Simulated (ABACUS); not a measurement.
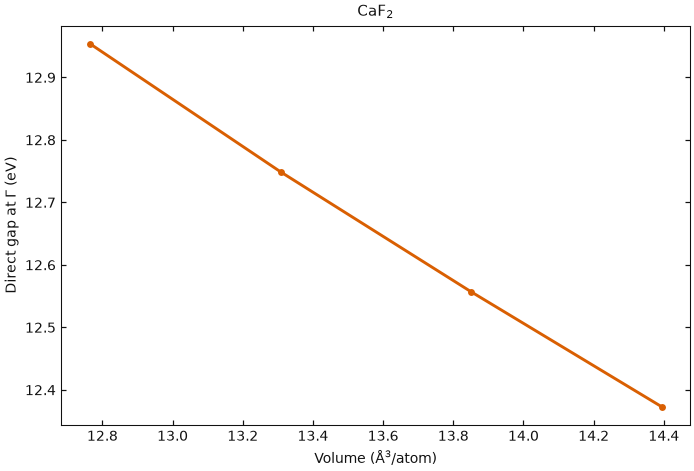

Direct gap at Γ.

System: fluorite-type CaF2, space group Fm-3m (No. 225), 3 atoms in the primitive cell. The cell is scaled uniformly. Level of theory: TASK, SG15 ONCV 1.2 PBE, no spin polarisation, no spin-orbit coupling, 5×5×5 k mesh, 1320 eV cutoff, Fermi-Dirac smearing of 0.05 eV; code ABACUS.

Q: How does this gap move from 12.76 Å³/atom to 14.39 Å³/atom?

A: Γ falls by 0.58 eV.

Q: What is the deformation potential dE/d ln V?

A: A straight line against ln V has a slope of −4.8 eV at Γ.

The values:
| volume | Γ (eV) |
| --- | --- |
| 12.76 Å³/atom | 12.95 |
| 13.31 Å³/atom | 12.75 |
| 13.85 Å³/atom | 12.56 |
| 14.39 Å³/atom | 12.37 |

The smallest gap over all k points computed is 12.37, 12.25, 12.13 and 12.00 eV in turn; it lies up to 0.59 eV under the lowest value plotted. The potentials were made for another functional. A mesh with an odd division misses points of the zone boundary, where a smaller gap can lie.

Timing: 4 timed runs behind this (TASK equation of state; inputs of 3 atoms) needed 28 to 30 s of wall time each, on 4 MPI ranks of Intel Xeon Platinum 8259CL (Skylake/Cascade Lake). Launch command: `OMP_NUM_THREADS=1 mpirun -np 4 abacus > log`. The hosts were shared with other jobs.
